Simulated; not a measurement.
Here is a crystal structure:

```yaml
crystal:
  lattice:
    - [4.21548, 0.00000, 0.00000]
    - [-2.10774, 3.65071, 0.00000]
    - [0.00000, 0.00000, 5.29460]
  atoms:
    - { symbol: Te, position: [0.33333, 0.66667, 0.24785] }
    - { symbol: Te, position: [0.66667, 0.33333, 0.75215] }
    - { symbol: Pt, position: [0.00000, 0.00000, 0.00000] }
```

Summarise the structure in words.

Answer. This is Te$_{2}$Pt. Its lattice is primitive hexagonal, its space group P-3m1 (No. 164). This arrangement goes by the name cadmium iodide (CdI₂, 1T) type. In the cell are 2 Te, 1 Pt, which makes 1 formula unit. About every Te there are three Pt in a trigonal pyramidal arrangement at 2.77 Å. The neighbours of Pt are six Te in a distorted octahedral arrangement at 2.77 Å. The bonds build Te2Pt layers parallel to (001).

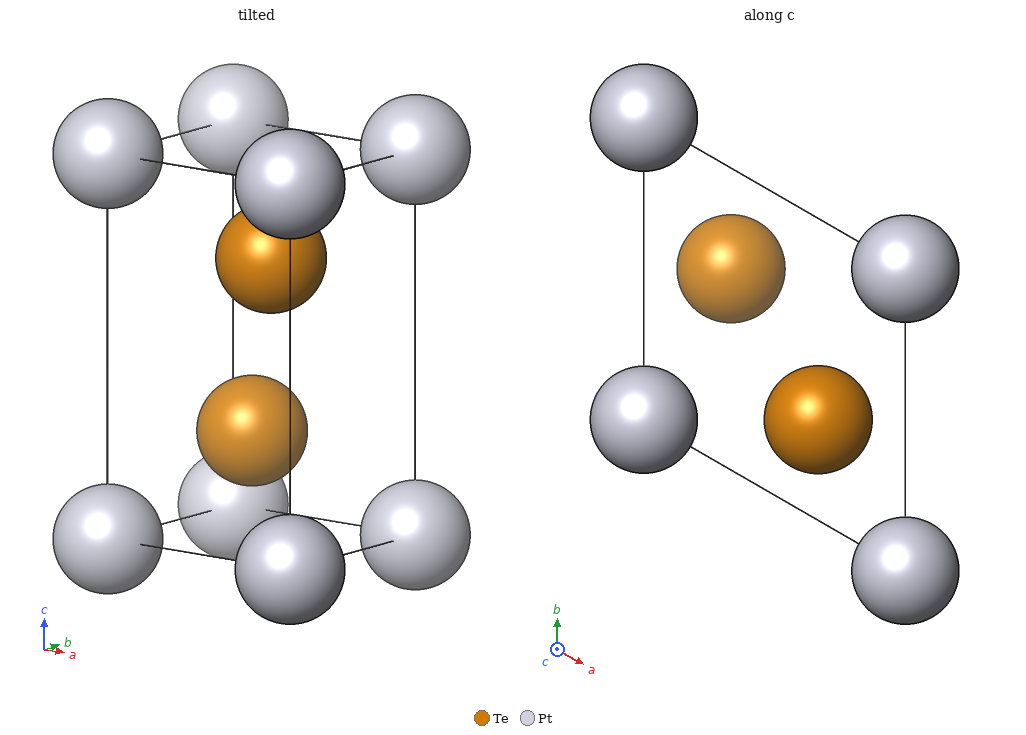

Crystal structure, spheres-only style, seen slightly off an axis and along the c axis. The conventional unit cell is outlined; an atom on or near a face, edge or corner is repeated at each equivalent position.

Its origin is a structure as deposited in the Crystallography Open Database. The cell was then strained or its atoms displaced on purpose. The atoms were relaxed in a fixed cell with DFT PBE+D3(BJ), scalar-relativistic, plane waves, PAW.

At this level of theory the cell isn't at rest (stretched, at -7 GPa), so its distances can differ from those at equilibrium, the more so the softer the solid.

The PBE+D3(BJ) relaxation behind this (3 atoms in its input) took 2.1 min of wall time on one thread (processor not recorded). The program was a development build.
